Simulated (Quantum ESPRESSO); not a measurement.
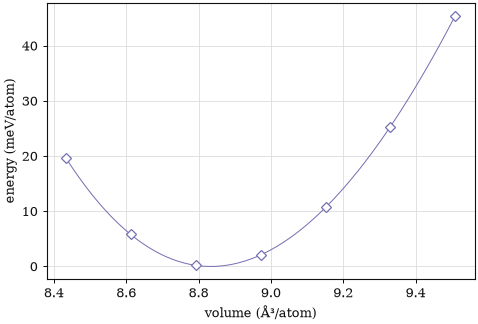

The figure shows the energy against volume for B₂Ru, space group Pmmn (No. 59).

Structure:
```yaml
crystal:
  lattice:
    - [2.86500, 0.00000, 0.00000]
    - [0.00000, 4.64500, 0.00000]
    - [0.00000, 0.00000, 4.04500]
  atoms:
    - { symbol: Ru, position: [0.50000, 0.50000, 0.15080] }
    - { symbol: Ru, position: [0.00000, 0.00000, 0.84920] }
    - { symbol: B, position: [0.50000, 0.69100, 0.63900] }
    - { symbol: B, position: [0.50000, 0.30900, 0.63900] }
    - { symbol: B, position: [0.00000, 0.19100, 0.36100] }
    - { symbol: B, position: [0.00000, 0.80900, 0.36100] }
```

How it was computed, with Quantum ESPRESSO 7.5: plane-wave DFT, no spin polarisation; energies at scaled volumes of the given cell, shape and fractions fixed, counted from the fit's minimum, third-order Birch-Murnaghan fit. Level: PBEsol.

k mesh 9×6×7; occupations Fermi–Dirac; smearing width 0.05 eV; potentials GBRV 1.5 PBEsol; wave cutoff 612.3 eV; density cutoff 4898 eV.

From this curve and the settings, what does the calculation give for the pressure at the same points?

The pressure falls from 16.27 GPa at volume 8.4335 Å³/atom to −20.31 GPa at 9.5101 Å³/atom, and changes sign near 8.83 Å³/atom.

```tsv
volume (Å³/atom)	pressure (GPa)
8.4335	16.27
8.6129	8.48
8.7923	1.46
8.9718	-4.87
9.1512	-10.56
9.3306	-15.69
9.5101	-20.31
```

Caveats: the atomic fractions, and in a volume scan the shape, are frozen while scaling, which makes layered, chain and framework solids too stiff.

The PBEsol equation of state behind this (6 atoms in its input) took 8.6 min (wall time) on 2 MPI ranks of Intel Xeon Platinum 8259CL (Skylake/Cascade Lake). The command was `OMP_NUM_THREADS=1 mpirun -n 2 pw.x -nk 2 -in pw.in > pw.out`. The host was shared with other jobs, which can slow a run.
